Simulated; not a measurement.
## Single-point calculation, with input and output: Hf$_{16}$ClO$_{31}$ (part 2 of 2)

Continued. System: Hf$_{16}$ClO$_{31}$ (defect cell, 48 atoms in the cell). Method: DFT PBE, scalar-relativistic, plane waves, PAW, spin-polarised; cutoff 420 eV, 2×2×2 k-mesh, Gaussian smearing of 0.05 eV, collinear spins. The structure derives from a Materials Project entry.

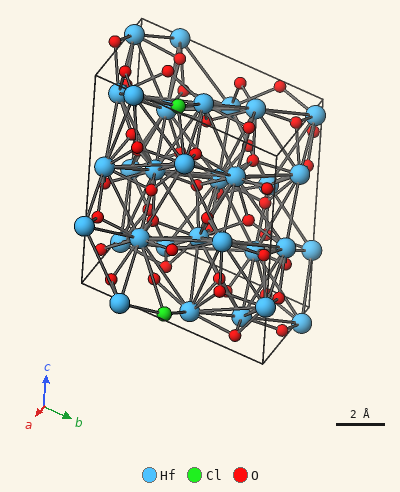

**Figure 1.** The input geometry (ball-and-stick view of the cell of the calculation, seen slightly off an axis). An atom can appear more than once, as a periodic image.

### Output, continued
```
--- Forces (eV/Å), atoms counted from 1 ---
  atom   1  Hf     0.01416430     0.01041643    -0.00160223
  atom   2  Hf     0.00542540    -0.00743760     0.01355679
  atom   3  Hf    -0.01518720    -0.01750422    -0.00546435
  atom   4  Hf     0.00619707    -0.00310484    -0.02042838
  atom   5  Hf    -0.01257800    -0.01666660    -0.00122772
  atom   6  Hf    -0.00641408     0.00050818    -0.01371493
  atom   7  Hf    -0.00679582     0.00734871     0.01070385
  atom   8  Hf    -0.00273779    -0.01446533    -0.00044626
  atom   9  Hf    -0.00137420    -0.01101757     0.00821428
  atom  10  Hf    -0.00619736    -0.00939416     0.00529062
  atom  11  Hf    -0.00856927     0.00549510     0.00023510
  atom  12  Hf    -0.00776661     0.00260294    -0.00886636
  atom  13  Hf    -0.01117198     0.02846342     0.00919969
  atom  14  Hf    -0.00045712     0.00685729    -0.01866682
  atom  15  Hf     0.01526620    -0.01313449    -0.00473473
  atom  16  Hf     0.01600721    -0.02151865    -0.00215561
  atom  17  Cl     0.00814209    -0.00305467     0.00332339
  atom  18  O      0.00167798     0.00511291    -0.00194126
  atom  19  O     -0.00540469     0.00819099     0.00076980
  atom  20  O      0.00047423     0.00590703    -0.00527424
  atom  21  O      0.00401487    -0.00855728    -0.00760897
  atom  22  O      0.00214417    -0.00827547     0.01738216
  atom  23  O      0.00208235     0.00997175     0.00201562
  atom  24  O      0.00387184     0.00634033     0.00217590
  atom  25  O     -0.00349606    -0.01050682     0.00038574
  atom  26  O     -0.00351699     0.00143749    -0.00464707
  atom  27  O     -0.00409067     0.00385715    -0.00051752
  atom  28  O     -0.00327257     0.00152236     0.01175313
  atom  29  O     -0.00263815    -0.00174454    -0.00389751
  atom  30  O     -0.00557349     0.01079985    -0.00205825
  atom  31  O      0.01160181     0.00181947    -0.00144971
  atom  32  O      0.00552401    -0.00171918     0.00289381
  atom  33  O     -0.01643718     0.00263814    -0.00446021
  atom  34  O      0.00009452     0.00343205    -0.00585640
  atom  35  O     -0.00090893     0.00330387    -0.00433117
  atom  36  O     -0.00713427     0.00597565     0.00310649
  atom  37  O      0.00336881     0.00824797     0.00607337
  atom  38  O     -0.01235218     0.01112633     0.00361943
  atom  39  O      0.00615654    -0.00833032     0.00792357
  atom  40  O      0.00236899    -0.00393146     0.00400835
  atom  41  O      0.00938230     0.01767760    -0.01343414
  atom  42  O      0.00396294    -0.00727911    -0.00361688
  atom  43  O     -0.00023275    -0.00962502     0.01410257
  atom  44  O      0.01430658     0.00258872     0.00222655
  atom  45  O      0.00309383    -0.01603179     0.00409106
  atom  46  O      0.00307116     0.00018070    -0.00897633
  atom  47  O      0.00006910     0.01082886     0.00421554
  atom  48  O      0.00183544     0.01064834     0.00810208
  max |Σ_I F_I| component: 8.12e-6 eV/Å
--- Band table (eV; the first three rows and the last of 16) ---
  k-point 0 ↑: bands = ["-44.4660", "-44.4224", "-44.3848", "-44.3372", "-44.3208", "-44.3007", "-44.2933", "-44.2731", "-44.2519", "-44.2467", ... 113 levels left out ..., "5.8112", "5.8141", "5.8152", "5.8169", "5.8194", "5.8233", "5.8288", "5.8294", "5.8318", "5.8347", "5.8356", "5.8364", "5.8407", "5.8422", "5.8458", "5.8478", "5.8500", "5.8508", "5.8523", "5.8561", "5.8577", "5.8593", "5.8612", "5.8672", "5.8685", "5.8703", "5.8756", "5.8764", "5.8806",
      "5.8817", "5.8840", "5.8844", "5.8867", "5.8876", "5.8889", "5.8912", "5.8925", "5.8936", "5.8961", "5.8983", "5.9013", "5.9023", "5.9044", "5.9054", "5.9074", "5.9080", "5.9103", "5.9119", "5.9120", "5.9140", "5.9161", "5.9163", "5.9204", "5.9216", "5.9229", "5.9242", "5.9269", "5.9293", "5.9302", "5.9318", "5.9338", "5.9344", "5.9362", "5.9369", "5.9403", "5.9423", "5.9430", "5.9454", "5.9492",
      "5.9526", "5.9553", "5.9568", "5.9604", "5.9638", "5.9641", "5.9688", "5.9693", "5.9729", "5.9756", "5.9802", "5.9836", "5.9955", "6.0009", "6.0203", "6.0385", "10.1645", "10.2485", "10.4466", "10.7147", "10.7587", "10.7880", "10.8593", "11.0671", "11.1214", "11.2328", "11.3718", "11.3917", "11.4315", "11.4590", "11.4817", "11.5453", "11.5858", "11.6186", "11.7103", "11.7286", "11.7802", "11.9381", "12.0603", "12.0888",
      "12.1256", "12.1767", "12.2224", "12.2619", "12.3931", "12.4125", "12.4462", "12.4752", "12.5176", "12.5554", "12.6271", "12.7084", "12.8268", "12.8611", "12.9091", "12.9479", "12.9918", "13.2347", "13.2872", "13.3374", "13.3840", "13.3923", "13.4865", "13.5065", "13.5643", "13.5742", "13.6196", "13.6610", "13.6842", "13.7249", "13.7611", "13.8732", "13.8992", "13.9571", "14.0206", "14.0899", "14.1144", "14.1439", "14.2220", "14.2464",
      "14.2629", "14.3542", "14.4411", "14.4525", "14.4639", "14.4942", "14.5195", "14.5731", "14.6039", "14.6572", "14.6772", "14.7291", "14.8165", "14.8537", "14.9127", "14.9628", "15.0513", "15.1695", "15.2173", "15.2805", "15.3247", "15.4037", "15.4384", "15.5822", "15.6579", "15.7808", "15.8180", "15.8580", "15.9317", "15.9822", "16.0140", "16.0773", "19.8483", "20.5303", "20.6530", "20.7604", "20.8398", "20.9563", "20.9797", "21.0454",
      "21.1753", "21.2424", "21.2733", "21.3703", "21.4289", "21.4785", "21.5561", "21.6620", "21.7317", "21.7474", "21.7561"]
  k-point 1 ↑: bands = ["-44.4660", "-44.4224", "-44.3847", "-44.3372", "-44.3209", "-44.3007", "-44.2932", "-44.2731", "-44.2519", "-44.2466", ... 113 levels left out ..., "5.8108", "5.8138", "5.8142", "5.8178", "5.8205", "5.8214", "5.8262", "5.8303", "5.8310", "5.8340", "5.8360", "5.8366", "5.8386", "5.8428", "5.8459", "5.8484", "5.8495", "5.8515", "5.8531", "5.8555", "5.8583", "5.8588", "5.8625", "5.8655", "5.8686", "5.8716", "5.8738", "5.8779", "5.8803",
      "5.8819", "5.8832", "5.8848", "5.8864", "5.8892", "5.8896", "5.8907", "5.8928", "5.8951", "5.8966", "5.8983", "5.9016", "5.9037", "5.9044", "5.9065", "5.9083", "5.9095", "5.9108", "5.9119", "5.9144", "5.9153", "5.9161", "5.9175", "5.9194", "5.9210", "5.9224", "5.9250", "5.9273", "5.9277", "5.9282", "5.9304", "5.9327", "5.9350", "5.9361", "5.9373", "5.9398", "5.9409", "5.9428", "5.9461", "5.9486",
      "5.9525", "5.9554", "5.9566", "5.9607", "5.9637", "5.9646", "5.9683", "5.9724", "5.9745", "5.9766", "5.9795", "5.9847", "5.9911", "5.9982", "6.0204", "6.0364", "10.2374", "10.4443", "10.4664", "10.6607", "10.8132", "10.8301", "10.9102", "10.9784", "11.0753", "11.2680", "11.3163", "11.3542", "11.3802", "11.4528", "11.4953", "11.5533", "11.6057", "11.6341", "11.6964", "11.7128", "11.8086", "11.8343", "11.8483", "11.8893",
      "11.9644", "12.0762", "12.1022", "12.1343", "12.1796", "12.2305", "12.2576", "12.2866", "12.7088", "12.7753", "12.8818", "12.9312", "12.9395", "12.9819", "13.0293", "13.0645", "13.1172", "13.1386", "13.1910", "13.2680", "13.3372", "13.3953", "13.4715", "13.5090", "13.5463", "13.5913", "13.6452", "13.7231", "13.7624", "13.7930", "13.8677", "13.8922", "13.9287", "13.9659", "14.0266", "14.0525", "14.0979", "14.1238", "14.1598", "14.2397",
      "14.2849", "14.3480", "14.3724", "14.4423", "14.4938", "14.5619", "14.6144", "14.6565", "14.6723", "14.7263", "14.7390", "14.8040", "14.9072", "14.9469", "14.9501", "15.0181", "15.0324", "15.0537", "15.1093", "15.1613", "15.3466", "15.4052", "15.4583", "15.6221", "15.6440", "15.6490", "15.8154", "15.8774", "15.9258", "15.9537", "15.9694", "16.0315", "19.8912", "20.5028", "20.5506", "20.6742", "20.8203", "20.8583", "20.8824", "21.0959",
      "21.1942", "21.2978", "21.3491", "21.4422", "21.4872", "21.5404", "21.5654", "21.6369", "21.6673", "21.8213", "21.8604"]
  k-point 2 ↑: bands = ["-44.4660", "-44.4224", "-44.3847", "-44.3373", "-44.3208", "-44.3007", "-44.2932", "-44.2731", "-44.2517", "-44.2471", ... 113 levels left out ..., "5.8103", "5.8134", "5.8147", "5.8177", "5.8205", "5.8218", "5.8262", "5.8300", "5.8307", "5.8344", "5.8359", "5.8382", "5.8396", "5.8419", "5.8463", "5.8479", "5.8502", "5.8507", "5.8515", "5.8560", "5.8588", "5.8596", "5.8638", "5.8658", "5.8690", "5.8727", "5.8751", "5.8773", "5.8779",
      "5.8792", "5.8839", "5.8858", "5.8874", "5.8878", "5.8902", "5.8916", "5.8937", "5.8951", "5.8967", "5.9000", "5.9009", "5.9020", "5.9031", "5.9063", "5.9068", "5.9088", "5.9098", "5.9129", "5.9130", "5.9143", "5.9149", "5.9172", "5.9193", "5.9198", "5.9217", "5.9244", "5.9257", "5.9269", "5.9294", "5.9321", "5.9332", "5.9353", "5.9360", "5.9394", "5.9411", "5.9424", "5.9445", "5.9476", "5.9482",
      "5.9524", "5.9549", "5.9572", "5.9598", "5.9601", "5.9649", "5.9664", "5.9710", "5.9751", "5.9765", "5.9803", "5.9862", "5.9921", "5.9994", "6.0196", "6.0375", "10.1486", "10.4394", "10.4855", "10.5303", "10.9100", "10.9556", "10.9853", "11.0558", "11.0917", "11.1544", "11.1850", "11.3113", "11.3165", "11.4089", "11.4399", "11.4869", "11.6067", "11.6771", "11.7457", "11.7990", "11.8659", "11.8818", "11.9163", "12.0085",
      "12.0466", "12.1367", "12.1842", "12.2319", "12.3029", "12.3235", "12.3977", "12.4307", "12.5702", "12.5958", "12.6267", "12.6851", "12.7615", "12.7910", "12.9658", "13.0671", "13.1987", "13.2147", "13.2402", "13.2892", "13.3123", "13.3767", "13.4541", "13.5057", "13.5255", "13.5740", "13.5788", "13.6327", "13.6952", "13.7459", "13.8613", "13.8816", "13.9662", "13.9691", "14.0528", "14.0573", "14.1522", "14.2080", "14.2267", "14.3026",
      "14.3412", "14.3787", "14.4252", "14.4770", "14.4831", "14.5068", "14.5670", "14.5997", "14.6607", "14.7406", "14.7705", "14.8187", "14.8696", "14.9229", "14.9611", "15.0310", "15.0860", "15.1656", "15.1830", "15.2096", "15.2807", "15.3453", "15.4574", "15.5732", "15.6344", "15.7046", "15.7417", "15.8649", "15.9050", "15.9465", "15.9875", "16.0420", "19.9509", "20.5161", "20.6900", "20.7252", "20.7737", "20.8755", "21.0016", "21.1261",
      "21.2003", "21.2488", "21.2758", "21.3711", "21.4334", "21.4904", "21.5320", "21.6049", "21.6634", "21.6667", "21.7811"]
  k-point 7 ↓: bands = ["-44.4686", "-44.4236", "-44.3861", "-44.3399", "-44.3223", "-44.3208", "-44.3003", "-44.2742", "-44.2594", "-44.2562", ... 113 levels left out ..., "5.8087", "5.8105", "5.8108", "5.8163", "5.8199", "5.8207", "5.8223", "5.8254", "5.8280", "5.8301", "5.8323", "5.8348", "5.8364", "5.8422", "5.8437", "5.8463", "5.8476", "5.8495", "5.8513", "5.8541", "5.8570", "5.8574", "5.8612", "5.8661", "5.8670", "5.8723", "5.8735", "5.8740", "5.8750",
      "5.8792", "5.8823", "5.8833", "5.8834", "5.8861", "5.8876", "5.8897", "5.8905", "5.8925", "5.8948", "5.8959", "5.8976", "5.8992", "5.8996", "5.9013", "5.9040", "5.9043", "5.9063", "5.9074", "5.9079", "5.9103", "5.9126", "5.9138", "5.9157", "5.9169", "5.9173", "5.9182", "5.9196", "5.9220", "5.9234", "5.9253", "5.9280", "5.9281", "5.9298", "5.9333", "5.9352", "5.9381", "5.9386", "5.9391", "5.9425",
      "5.9429", "5.9455", "5.9510", "5.9519", "5.9534", "5.9570", "5.9648", "5.9665", "5.9675", "5.9704", "5.9718", "5.9792", "5.9816", "5.9883", "5.9974", "6.0163", "10.0973", "10.2282", "10.4670", "10.5453", "10.5989", "10.7494", "10.8953", "11.1721", "11.2135", "11.2792", "11.3299", "11.3941", "11.4093", "11.4464", "11.4705", "11.5164", "11.6153", "11.7157", "11.7918", "11.8898", "11.8980", "11.9582", "12.0182", "12.0292",
      "12.1241", "12.1690", "12.1954", "12.2467", "12.2559", "12.3236", "12.3819", "12.4133", "12.4612", "12.5196", "12.5295", "12.5481", "12.6218", "12.6704", "12.8709", "12.9402", "13.0662", "13.1423", "13.1619", "13.2255", "13.2386", "13.2596", "13.2727", "13.3600", "13.4219", "13.4738", "13.4980", "13.5813", "13.6508", "13.7039", "13.7427", "13.7769", "13.8455", "13.9285", "14.0299", "14.1064", "14.1481", "14.2356", "14.2510", "14.3070",
      "14.3887", "14.3973", "14.4337", "14.5047", "14.5314", "14.5893", "14.5978", "14.6550", "14.6712", "14.7034", "14.7336", "14.7726", "14.8067", "14.9017", "14.9942", "15.1026", "15.1386", "15.2243", "15.3635", "15.3938", "15.4528", "15.5189", "15.5444", "15.6049", "15.6166", "15.6546", "15.7917", "15.8936", "15.9266", "15.9817", "16.0801", "16.1153", "19.0307", "20.1769", "20.6092", "20.6611", "20.7991", "20.8252", "20.9621", "21.1431",
      "21.1478", "21.2671", "21.3326", "21.4205", "21.4994", "21.5193", "21.5636", "21.6170", "21.6909", "21.7065", "21.7648"]
--- Löwdin populations: 48 sites ---
  site symbol       q [e]    m [muB]
     0     Hf     24.6046    -0.0153
     1     Hf     24.5994    -0.0039
     2     Hf     24.6442    -0.1096
     3     Hf     24.6659    -0.0090
     4     Hf     24.6112    -0.0170
     5     Hf     24.5976    -0.0031
     6     Hf     24.6190    -0.0070
     7     Hf     24.8285    -0.2616
     8     Hf     24.6069    -0.0154
     9     Hf     24.6617    -0.0045
    10     Hf     24.6857    -0.1943
    11     Hf     24.6067    -0.0089
    12     Hf     24.7170    -0.0049
    13     Hf     24.6220    -0.0195
    14     Hf     24.6692    -0.1445
    15     Hf     24.6088    -0.0079
    16     Cl      6.9302    -0.0002
    17      O      6.6284    -0.0013
    18      O      6.6524     0.0001
    19      O      6.6436    -0.0015
    20      O      6.6608     0.0001
    21      O      6.6521    -0.0024
    22      O      6.6515    -0.0005
    23      O      6.6573    -0.0000
    24      O      6.6168    -0.0032
    25      O      6.6468    -0.0001
    26      O      6.6152    -0.0020
    27      O      6.6364    -0.0007
    28      O      6.6227    -0.0071
    29      O      6.6552    -0.0073
    30      O      6.6523    -0.0087
    31      O      6.6215    -0.0070
    32      O      6.6601    -0.0145
    33      O      6.6775    -0.0005
    34      O      6.6934    -0.0003
    35      O      6.6597    -0.0001
    36      O      6.6589    -0.0003
    37      O      6.6432    -0.0009
    38      O      6.6178    -0.0175
    39      O      6.6510    -0.0004
    40      O      6.6658    -0.0215
    41      O      6.6725    -0.0006
    42      O      6.6757    -0.0005
    43      O      6.6671    -0.0002
    44      O      6.6379    -0.0002
    45      O      6.6479    -0.0040
    46      O      6.6537    -0.0174
    47      O      6.6468    -0.0002
  spilling = 0.002594 (of n_electrons = 609.000000)
--- Band densities, each state counted as filled ---
  window                                       electrons  max residual (eV)  cut levels
  e_range: [-0.9, -0.29]             0.000000 + 1.000000             1.3e-6           0
  e_range: [0.29, 0.9]               1.000000 + 0.125000             2.4e-6           0
  e_range: [-0.42, -0.27]            0.000000 + 1.000000             1.3e-6           0
  e_range: [0.27, 0.57]              1.000000 + 0.000000             2.4e-6           0
```

Cost: a run of the calculation behind this (48 atoms in its input, 3 SCF iterations) took 6 min of wall time on 4 threads of Arm Neoverse V2, with a peak memory of 5.1 GiB. Command: `dft run input.yaml --threads 4 --pin off --max-ram 10240MiB --backend cpu --events-out ev --progress --plain --runs-dir out`. The host was shared with other jobs. The program was a development build.
